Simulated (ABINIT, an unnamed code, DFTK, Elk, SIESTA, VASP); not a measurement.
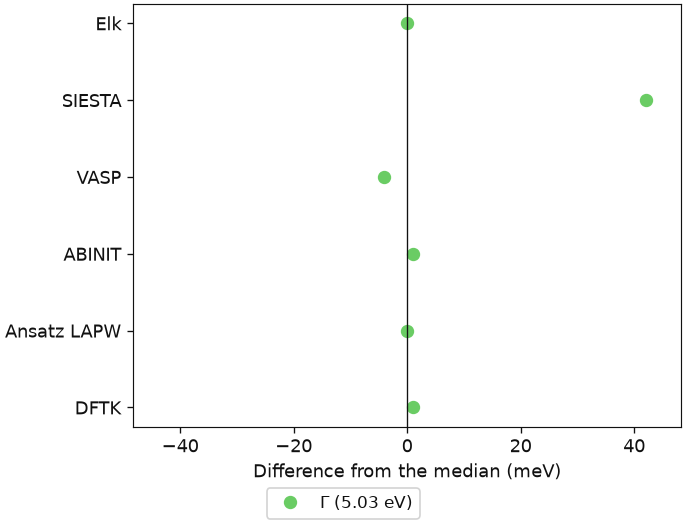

Lowest conduction level at Γ, counted from the valence-band top at Γ, for rocksalt KCl, space group Fm-3m (No. 225), 2 atoms in the primitive cell; cubic a = 6.293 Å. Six programs ran PBEsol (no spin polarisation, no spin-orbit coupling) on the same cell and 7×7×7 k mesh. The plot shows each result less the median of the plane-wave and all-electron runs, which the legend gives.

**How well do the programs agree?**

The plane-wave and all-electron programs (ABINIT, DFTK, Elk, unnamed-code LAPW and VASP) agree within 6 meV at this point. SIESTA departs by +42 meV (at Γ).

| program | kind | valence electrons | Γ (eV) |
| --- | --- | --- | --- |
| DFTK | plane waves | 16 | 5.028 |
| unnamed-code LAPW | all-electron | – | 5.027 |
| ABINIT | plane waves | 16 | 5.028 |
| VASP | plane waves | 16 | 5.023 |
| SIESTA | local basis | 16 | 5.069 |
| Elk | all-electron | – | 5.027 |

Settings. dojo.nc.sr.pbesol.v0_4_1.standard.upf (PBEsol), 1007 eV cutoff, Fermi-Dirac smearing of 0.05 eV (DFTK). all-electron LAPW, Fermi-Dirac smearing of 0.05 eV (unnamed code). PseudoDojo NC SR PBEsol v0.4.1 standard, 1007 eV cutoff, Fermi-Dirac smearing of 0.05 eV (ABINIT 10.8.3 (patched build)). VASP PAW PBE potentials, release 64 (K_sv, Cl), 520 eV cutoff, Fermi-Dirac smearing of 0.05 eV (VASP 6.6.1). PseudoDojo 0.4 standard (PBEsol files), Fermi-Dirac smearing of 0.05 eV (SIESTA 5.4.2). all-electron APW+lo, Fermi-Dirac smearing of 0.05 eV (Elk 11.2.3 (patched build)).

LDA, GGA and most meta-GGA functionals understate gaps. VASP: the PAW data sets were made with another functional. SIESTA: the basis of atomic orbitals isn't converged, which shifts gaps and empty levels.

Time and hardware:

- ABINIT: on 4 cores (one MPI rank each) of an AMD EPYC 9R45 (Zen 5), started by `mpirun --bind-to none -np 4 abinit run.abi > log 2>&1`.
- DFTK: on 1 thread of an Intel Xeon 6975P-C (Granite Rapids), started by `julia --threads=1 run.jl`.
- Elk: on 4 threads of an AMD EPYC 7R43 (Zen 3), started by `OMP_NUM_THREADS=4 elk`.
- unnamed code: 3.2 s of wall time on 1 thread of an Intel Xeon Platinum 8259CL (Skylake/Cascade Lake), started by `dft run input.yaml --threads 1 --pin off --max-ram 3072MiB --backend cpu --events-out ev --progress --plain --runs-dir out`.
- VASP: on 1 core of an Intel Xeon Platinum 8488C (Sapphire Rapids), started by `mpirun -np 1 vasp_std > vasp.out`.
- SIESTA: on 1 thread of an Arm Neoverse V1, started by `siesta < KCl.fdf > KCl.out 2>&1`.

Time is that of a single run on a host shared with other jobs, which can slow it. Time includes anything else that the run computed. The unnamed code was a development build.
